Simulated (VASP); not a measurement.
# Optical-spectrum calculation of SnSe$_{2}$ (part 3 of 3)

Continued. System: SnSe$_{2}$ (3 atoms in the cell). Method: Kohn-Sham DFT of a periodic cell, PBE, VASP PAW PBE potentials, recommended, no spin polarisation (VASP 6.6.1); cutoff 520 eV, 9×9×5 k-mesh, Gaussian smearing of 0.03 eV. The structure derives from an entry of the Crystallography Open Database.

Geometry of the input (Å; fractional positions):
```
3.8408  0.0000  -0.0000
-1.9204  3.3263  0.0000
-0.0000  -0.0000  6.0073
Sn 1.0000  0.0000  0.0000
Se 0.3333  0.6667  0.2655
Se 0.6667  0.3333  0.7345
```

### Parts of OUTCAR, continued
```
    70.61315     0.91565     0.91565     0.91582    -0.00000    -0.00000     0.00000

  frequency dependent IMAGINARY DIELECTRIC FUNCTION (independent particle, no local field effects) current-current
     E(ev)      X         Y         Z        XY        YZ        ZX
  --------------------------------------------------------------------------------------------------------------
     0.00000    37.95130    37.95130    42.71721     0.00000    -0.00000    -0.00000
     0.71326     4.60767     4.60767     9.33499     0.00000     0.00000    -0.00000
     1.42653    10.22719    10.22719    12.18395     0.00000     0.00000    -0.00000
     2.13979    11.87923    11.87923    18.02268     0.00000     0.00000    -0.00000
     2.85306    14.96195    14.96195     8.29187     0.00000    -0.00000    -0.00000
     3.56632    12.73580    12.73580     5.64381     0.00000    -0.00000    -0.00000
     4.27958    12.62852    12.62852    11.84595     0.00000     0.00000    -0.00000
     4.99285    14.72416    14.72416    16.37377     0.00000    -0.00000    -0.00000
     5.70611     7.85595     7.85595    14.37217     0.00000    -0.00000    -0.00000
     6.41938     4.59622     4.59622     4.79233     0.00000    -0.00000     0.00000
     7.13264     2.93482     2.93482     3.20511     0.00000    -0.00000     0.00000
     7.84591     4.27325     4.27325     2.86802     0.00000     0.00000     0.00000
     8.55917     4.14690     4.14690     6.11602     0.00000     0.00000     0.00000
     9.27243     2.91800     2.91800     3.45369     0.00000     0.00000     0.00000
     9.98570     2.07464     2.07464     2.14923     0.00000    -0.00000    -0.00000
    10.69896     1.69699     1.69699     1.56733     0.00000     0.00000    -0.00000
    11.41223     1.36196     1.36196     1.22542     0.00000    -0.00000    -0.00000
    12.12549     1.08789     1.08789     1.40453     0.00000     0.00000     0.00000
    12.83875     1.10358     1.10358     0.96315     0.00000    -0.00000     0.00000
    13.55202     0.93214     0.93214     0.84646     0.00000    -0.00000     0.00000
    14.26528     0.72649     0.72649     0.61169     0.00000    -0.00000     0.00000
    14.97855     0.45534     0.45534     0.37392     0.00000     0.00000     0.00000
    15.69181     0.43092     0.43092     0.45829     0.00000    -0.00000     0.00000
    16.40507     0.32621     0.32621     0.27352     0.00000     0.00000     0.00000
    17.11834     0.33854     0.33854     0.33501     0.00000     0.00000     0.00000
    17.83160     0.30012     0.30012     0.29376     0.00000    -0.00000     0.00000
    18.54487     0.22794     0.22794     0.20411     0.00000    -0.00000    -0.00000
    19.25813     0.17288     0.17288     0.17973     0.00000     0.00000    -0.00000
    19.97140     0.17444     0.17444     0.17368     0.00000    -0.00000    -0.00000
    20.68466     0.16746     0.16746     0.17059     0.00000    -0.00000    -0.00000
    21.39792     0.13490     0.13490     0.12654     0.00000    -0.00000    -0.00000
    22.11119     0.14071     0.14071     0.12395     0.00000     0.00000    -0.00000
    22.82445     0.12163     0.12163     0.12172     0.00000    -0.00000     0.00000
    23.53772     0.11893     0.11893     0.11360     0.00000    -0.00000    -0.00000
    24.25098     0.09978     0.09978     0.09843     0.00000     0.00000     0.00000
    24.96424     0.14197     0.14197     0.19960     0.00000     0.00000     0.00000
    25.67751     0.29476     0.29476     0.31611     0.00000     0.00000     0.00000
    26.39077     0.34792     0.34792     0.30041     0.00000     0.00000    -0.00000
    27.10404     0.26186     0.26186     0.26077     0.00000     0.00000    -0.00000
    27.81730     0.16197     0.16197     0.15204     0.00000    -0.00000    -0.00000
    28.53056     0.08751     0.08751     0.08758     0.00000    -0.00000    -0.00000
    29.24383     0.07751     0.07751     0.07575     0.00000    -0.00000    -0.00000
    29.95709     0.08721     0.08721     0.08940     0.00000     0.00000    -0.00000
    30.67036     0.08918     0.08918     0.06817     0.00000    -0.00000     0.00000
    31.38362     0.08007     0.08007     0.06930     0.00000    -0.00000     0.00000
    32.09689     0.07692     0.07692     0.09251     0.00000    -0.00000     0.00000
    32.81015     0.07835     0.07835     0.08476     0.00000    -0.00000     0.00000
    33.52341     0.09608     0.09608     0.11412     0.00000    -0.00000     0.00000
    34.23668     0.09071     0.09071     0.09245     0.00000     0.00000    -0.00000
    34.94994     0.09071     0.09071     0.10597     0.00000     0.00000    -0.00000
    35.66321     0.08739     0.08739     0.09507     0.00000    -0.00000     0.00000
    36.37647     0.07935     0.07935     0.08586     0.00000     0.00000     0.00000
    37.08973     0.06710     0.06710     0.07322     0.00000     0.00000     0.00000
    37.80300     0.06765     0.06765     0.06616     0.00000     0.00000    -0.00000
    38.51626     0.08407     0.08407     0.09209     0.00000     0.00000     0.00000
    39.22953     0.07341     0.07341     0.05538     0.00000    -0.00000    -0.00000
    39.94279     0.08175     0.08175     0.07899     0.00000    -0.00000    -0.00000
    40.65605     0.07655     0.07655     0.08495     0.00000    -0.00000    -0.00000
    41.36932     0.07166     0.07166     0.07090     0.00000    -0.00000    -0.00000
    42.08258     0.06666     0.06666     0.07260     0.00000    -0.00000    -0.00000
    42.79585     0.08913     0.08913     0.08324     0.00000     0.00000     0.00000
    43.50911     0.08067     0.08067     0.08360     0.00000    -0.00000     0.00000
    44.22238     0.07621     0.07621     0.07106     0.00000    -0.00000     0.00000
    44.93564     0.08334     0.08334     0.07839     0.00000     0.00000     0.00000
    45.64890     0.08816     0.08816     0.08685     0.00000    -0.00000     0.00000
    46.36217     0.08763     0.08763     0.09037     0.00000    -0.00000     0.00000
    47.07543     0.09307     0.09307     0.08600     0.00000    -0.00000    -0.00000
    47.78870     0.11877     0.11877     0.12391     0.00000    -0.00000     0.00000
    48.50196     0.09479     0.09479     0.09460     0.00000     0.00000     0.00000
    49.21522     0.10977     0.10977     0.10589     0.00000    -0.00000    -0.00000
    49.92849     0.08966     0.08966     0.10184     0.00000     0.00000     0.00000
    50.64175     0.08416     0.08416     0.10199     0.00000     0.00000    -0.00000
    51.35502     0.06347     0.06347     0.06483     0.00000     0.00000     0.00000
    52.06828     0.06016     0.06016     0.05845     0.00000    -0.00000    -0.00000
    52.78154     0.06169     0.06169     0.06807     0.00000    -0.00000     0.00000
    53.49481     0.06545     0.06545     0.07124     0.00000    -0.00000    -0.00000
    54.20807     0.06839     0.06839     0.07178     0.00000     0.00000    -0.00000
    54.92134     0.07464     0.07464     0.07844     0.00000     0.00000    -0.00000
    55.63460     0.06975     0.06975     0.06838     0.00000     0.00000     0.00000
    56.34787     0.07550     0.07550     0.07154     0.00000    -0.00000    -0.00000
    57.06113     0.06285     0.06285     0.06161     0.00000     0.00000    -0.00000
    57.77439     0.04654     0.04654     0.03706     0.00000     0.00000    -0.00000
    58.48766     0.01140     0.01140     0.00900     0.00000     0.00000    -0.00000
    59.20092     0.00291     0.00291     0.00235     0.00000    -0.00000    -0.00000
    59.91419     0.00099     0.00099     0.00092     0.00000    -0.00000    -0.00000
    60.62745     0.00065     0.00065     0.00062     0.00000    -0.00000    -0.00000
    61.34071     0.00047     0.00047     0.00046     0.00000    -0.00000    -0.00000
    62.05398     0.00037     0.00037     0.00036     0.00000    -0.00000    -0.00000
    62.76724     0.00030     0.00030     0.00029     0.00000    -0.00000    -0.00000
    63.48051     0.00024     0.00024     0.00024     0.00000    -0.00000    -0.00000
    64.19377     0.00021     0.00021     0.00020     0.00000    -0.00000    -0.00000
    64.90703     0.00018     0.00018     0.00017     0.00000    -0.00000    -0.00000
    65.62030     0.00015     0.00015     0.00015     0.00000    -0.00000    -0.00000
    66.33356     0.00013     0.00013     0.00013     0.00000    -0.00000    -0.00000
    67.04683     0.00012     0.00012     0.00012     0.00000    -0.00000    -0.00000
    67.76009     0.00010     0.00010     0.00010     0.00000    -0.00000    -0.00000
    68.47336     0.00009     0.00009     0.00009     0.00000    -0.00000    -0.00000
    69.18662     0.00008     0.00008     0.00008     0.00000    -0.00000    -0.00000
    69.89988     0.00008     0.00008     0.00007     0.00000    -0.00000    -0.00000
    70.61315     0.00007     0.00007     0.00007     0.00000    -0.00000    -0.00000

  frequency dependent      REAL DIELECTRIC FUNCTION (independent particle, no local field effects) current-current
     E(ev)        X           Y           Z          XY          YZ          ZX
  --------------------------------------------------------------------------------------------------------------
     0.00000    14.43845    14.43845    16.01738     0.00000    -0.00000    -0.00000
     0.71326    15.67320    15.67320    18.24900     0.00000     0.00000    -0.00000
     1.42653    14.36678    14.36678    25.09197     0.00000     0.00000    -0.00000
     2.13979    13.51429    13.51429     4.98726     0.00000     0.00000     0.00000
     2.85306    11.35611    11.35611     4.57877     0.00000    -0.00000    -0.00000
     3.56632     7.05443     7.05443     7.80090     0.00000     0.00000    -0.00000
     4.27958     1.63020     1.63020    10.85336     0.00000    -0.00000    -0.00000
     4.99285    -0.94618    -0.94618    -3.87078    -0.00000     0.00000     0.00000
     5.70611    -4.66026    -4.66026    -1.67964    -0.00000     0.00000    -0.00000
     6.41938    -3.37627    -3.37627    -5.26223    -0.00000     0.00000     0.00000
     7.13264    -1.75562    -1.75562    -2.65297    -0.00000     0.00000    -0.00000
     7.84591    -0.28176    -0.28176    -0.73997    -0.00000     0.00000     0.00000
     8.55917    -2.63706    -2.63706    -1.60029    -0.00000     0.00000    -0.00000
     9.27243    -1.84381    -1.84381    -1.96499    -0.00000     0.00000    -0.00000
     9.98570    -1.86322    -1.86322    -2.34780    -0.00000     0.00000    -0.00000
    10.69896    -1.65028    -1.65028    -1.83633    -0.00000     0.00000     0.00000
    11.41223    -1.47090    -1.47090    -1.22309    -0.00000     0.00000     0.00000
    12.12549    -0.88975    -0.88975    -1.04470    -0.00000     0.00000    -0.00000
    12.83875    -0.88674    -0.88674    -0.91413    -0.00000     0.00000     0.00000
    13.55202    -0.58543    -0.58543    -0.71645    -0.00000     0.00000     0.00000
    14.26528    -0.64180    -0.64180    -0.64513    -0.00000     0.00000     0.00000
    14.97855    -0.51413    -0.51413    -0.39524    -0.00000     0.00000     0.00000
    15.69181    -0.33821    -0.33821    -0.24029    -0.00000     0.00000     0.00000
    16.40507    -0.17302    -0.17302    -0.15859    -0.00000     0.00000     0.00000
    17.11834    -0.08897    -0.08897    -0.03810    -0.00000     0.00000    -0.00000
    17.83160     0.01689     0.01689    -0.00325    -0.00000     0.00000    -0.00000
    18.54487     0.06766     0.06766     0.09074    -0.00000     0.00000     0.00000
    19.25813     0.17290     0.17290     0.19666    -0.00000     0.00000     0.00000
    19.97140     0.26710     0.26710     0.24879    -0.00000     0.00000     0.00000
    20.68466     0.30044     0.30044     0.34039    -0.00000     0.00000     0.00000
    21.39792     0.36464     0.36464     0.37340    -0.00000     0.00000    -0.00000
    22.11119     0.41656     0.41656     0.42831    -0.00000     0.00000     0.00000
    22.82445     0.47866     0.47866     0.50333    -0.00000     0.00000     0.00000
    23.53772     0.51143     0.51143     0.53724    -0.00000     0.00000     0.00000
    24.25098     0.59855     0.59855     0.60000    -0.00000     0.00000     0.00000
    24.96424     0.67736     0.67736     0.68386    -0.00000     0.00000     0.00000
    25.67751     0.67718     0.67718     0.61525    -0.00000     0.00000    -0.00000
    26.39077     0.58381     0.58381     0.56946    -0.00000     0.00000    -0.00000
    27.10404     0.47996     0.47996     0.48491    -0.00000     0.00000     0.00000
    27.81730     0.52792     0.52792     0.53109    -0.00000     0.00000     0.00000
    28.53056     0.55277     0.55277     0.56518    -0.00000     0.00000     0.00000
    29.24383     0.62696     0.62696     0.63216    -0.00000     0.00000     0.00000
    29.95709     0.65384     0.65384     0.64477    -0.00000     0.00000     0.00000
    30.67036     0.67280     0.67280     0.67752    -0.00000     0.00000     0.00000
    31.38362     0.70167     0.70167     0.71215    -0.00000     0.00000     0.00000
    32.09689     0.73625     0.73625     0.74798    -0.00000     0.00000     0.00000
    32.81015     0.74876     0.74876     0.76749    -0.00000     0.00000     0.00000
    33.52341     0.74622     0.74622     0.74025    -0.00000     0.00000     0.00000
    34.23668     0.75218     0.75218     0.75072    -0.00000     0.00000     0.00000
    34.94994     0.75780     0.75780     0.76124    -0.00000     0.00000     0.00000
    35.66321     0.76689     0.76689     0.76552    -0.00000     0.00000     0.00000
    36.37647     0.76675     0.76675     0.74560    -0.00000     0.00000     0.00000
    37.08973     0.79532     0.79532     0.79188    -0.00000     0.00000    -0.00000
    37.80300     0.79831     0.79831     0.80379    -0.00000     0.00000     0.00000
    38.51626     0.81301     0.81301     0.80757    -0.00000     0.00000     0.00000
    39.22953     0.81236     0.81236     0.80691    -0.00000     0.00000    -0.00000
    39.94279     0.82875     0.82875     0.83949    -0.00000     0.00000     0.00000
    40.65605     0.84880     0.84880     0.84809    -0.00000     0.00000     0.00000
    41.36932     0.82081     0.82081     0.81837    -0.00000     0.00000     0.00000
    42.08258     0.85262     0.85262     0.83971    -0.00000     0.00000     0.00000
    42.79585     0.85819     0.85819     0.86139    -0.00000     0.00000     0.00000
    43.50911     0.81959     0.81959     0.81712    -0.00000     0.00000     0.00000
    44.22238     0.82924     0.82924     0.82848    -0.00000     0.00000     0.00000
    44.93564     0.86047     0.86047     0.86335    -0.00000     0.00000     0.00000
    45.64890     0.86045     0.86045     0.86126    -0.00000    -0.00000     0.00000
    46.36217     0.86827     0.86827     0.86394    -0.00000     0.00000    -0.00000
    47.07543     0.85994     0.85994     0.86808    -0.00000     0.00000     0.00000
    47.78870     0.87870     0.87870     0.89255    -0.00000     0.00000     0.00000
    48.50196     0.85246     0.85246     0.85531    -0.00000     0.00000     0.00000
    49.21522     0.81250     0.81250     0.82783    -0.00000     0.00000     0.00000
    49.92849     0.81858     0.81858     0.82338    -0.00000     0.00000     0.00000
    50.64175     0.83450     0.83450     0.83152    -0.00000     0.00000     0.00000
    51.35502     0.82249     0.82249     0.81154    -0.00000     0.00000     0.00000
    52.06828     0.83366     0.83366     0.82785    -0.00000     0.00000     0.00000
    52.78154     0.85086     0.85086     0.85004    -0.00000     0.00000     0.00000
    53.49481     0.83984     0.83984     0.85400    -0.00000     0.00000    -0.00000
    54.20807     0.85612     0.85612     0.84103    -0.00000     0.00000     0.00000
    54.92134     0.84996     0.84996     0.84360    -0.00000    -0.00000    -0.00000
    55.63460     0.84314     0.84314     0.83416    -0.00000     0.00000     0.00000
    56.34787     0.82979     0.82979     0.83556    -0.00000     0.00000    -0.00000
    57.06113     0.82141     0.82141     0.82121    -0.00000     0.00000    -0.00000
    57.77439     0.82217     0.82217     0.81334    -0.00000     0.00000     0.00000
    58.48766     0.82027     0.82027     0.82285    -0.00000     0.00000     0.00000
    59.20092     0.84174     0.84174     0.84369    -0.00000     0.00000     0.00000
    59.91419     0.85396     0.85396     0.85502    -0.00000     0.00000     0.00000
    60.62745     0.86296     0.86296     0.86366    -0.00000     0.00000     0.00000
    61.34071     0.87002     0.87002     0.87054    -0.00000     0.00000     0.00000
    62.05398     0.87593     0.87593     0.87634    -0.00000     0.00000     0.00000
    62.76724     0.88105     0.88105     0.88141    -0.00000     0.00000     0.00000
    63.48051     0.88561     0.88561     0.88591    -0.00000     0.00000     0.00000
    64.19377     0.88972     0.88972     0.88999    -0.00000     0.00000     0.00000
    64.90703     0.89347     0.89347     0.89372    -0.00000     0.00000     0.00000
    65.62030     0.89693     0.89693     0.89716    -0.00000     0.00000     0.00000
    66.33356     0.90014     0.90014     0.90036    -0.00000     0.00000     0.00000
    67.04683     0.90313     0.90313     0.90334    -0.00000     0.00000     0.00000
    67.76009     0.90594     0.90594     0.90614    -0.00000     0.00000     0.00000
    68.47336     0.90858     0.90858     0.90877    -0.00000     0.00000     0.00000
    69.18662     0.91108     0.91108     0.91126    -0.00000     0.00000     0.00000
    69.89988     0.91344     0.91344     0.91362    -0.00000     0.00000     0.00000
    70.61315     0.91568     0.91568     0.91586    -0.00000     0.00000     0.00000
```

### CONTCAR
```
SnSe2
   1.00000000000000
     3.8408446086999999    0.0000000000000000    0.0000000000000000
    -1.9204223042999999    3.3262690031000002    0.0000000000000000
     0.0000000000000000    0.0000000000000000    6.0073279042000003
  Sn              Se
     1     2
Direct
     0.0000000000000000    0.0000000000000000    0.0000000000000000
     0.3333333332999970    0.6666666667000030    0.2655066399961825
     0.6666666667000030    0.3333333332999970    0.7344933600038175

  0.00000000E+00  0.00000000E+00  0.00000000E+00
  0.00000000E+00  0.00000000E+00  0.00000000E+00
  0.00000000E+00  0.00000000E+00  0.00000000E+00
```

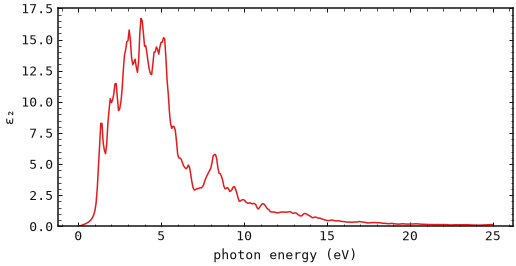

Imaginary part of the dielectric function (first component that the program prints). The highest peak, 16.7, lies at 3.78 eV.

### Summary

| quantity | value |
| --- | --- |
| outcome | converged |
| space group (tolerance 0.01 Å) | P-3m1 (164) |
| electrons treated | 26 |
| free energy | −11.8061 eV |
| Fermi energy of the self-consistent step | 4.536 eV |
| gap on the k-point mesh | 0.43 eV |
| pressure | 2.34 GPa |
| largest force (length of the vector) | 0.014 eV/Å |
| hardware | 2 threads of Intel Xeon (Granite Rapids), 64 GiB of memory available, shared host |
| wall time | 45 s (CPU time 90 s) |
| peak memory | 0.4 GiB |
